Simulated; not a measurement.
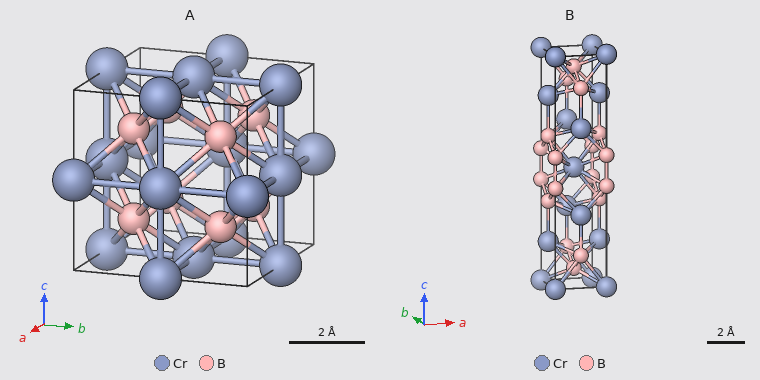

Two structures of Cr3B4, each relaxed to rest (conventional cells in solid outline, small ones repeated, not to one scale). Method: DFT PBE, scalar-relativistic, plane waves, PAW, without spin polarisation (spin-restricted runs, not always the ground states).

Question: Describe A and B.

Answer: A: 14 atoms a cell on a body-centred cubic lattice, Im-3m. B: 14 atoms a cell on a body-centred orthorhombic lattice, Immm.

Question: Compare their energies: which is lower?

Answer: B is lower, by 802 meV/atom at this level of theory (energies at zero smearing). Volumes: A 9.0, B 8.0 Å³/atom.

One or both may be structure types tried for this composition rather than known phases.

Time and hardware: of two timed runs behind this (PBE cell relaxation), the shorter took 20 s of wall time and the longer 1.9 min, on 1 to 4 threads of Arm Neoverse V1 or Arm Neoverse V2. Shared hosts; development build.
